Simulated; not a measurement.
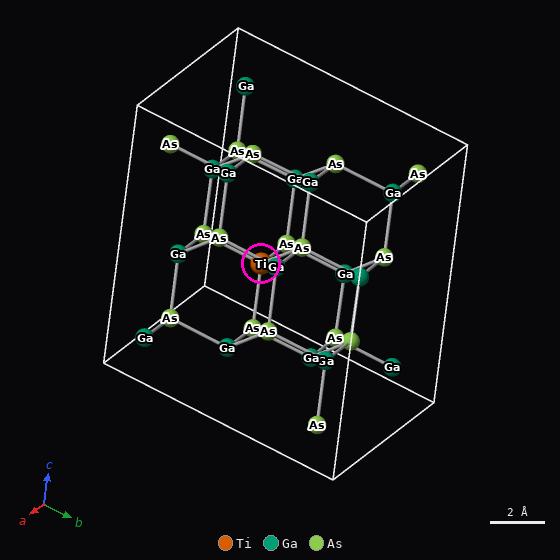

The figure gives a ball-and-stick picture of the atoms, viewed slightly off an axis. The frame is the supercell; atoms at its boundary are shown with their periodic copies. The host is GaAs, in a cell of 32 sites, and the cell carries a charge of +1. A ring marks the defect's site.

Question: What defect is present?

Answer: Titanium on a gallium site (a substitutional impurity). It is bonded to four As in a tetrahedral arrangement at about 2.5 Å.

The atoms were relaxed in the host's cell with DFT PBEsol, scalar-relativistic, plane waves, PAW.

Timing: the PBEsol relaxation behind this (32 atoms in its input) took 41 s (wall time) on 8 threads of Arm Neoverse V1, with a peak memory of 2.3 GiB. The machine was shared, and the program was a development build.
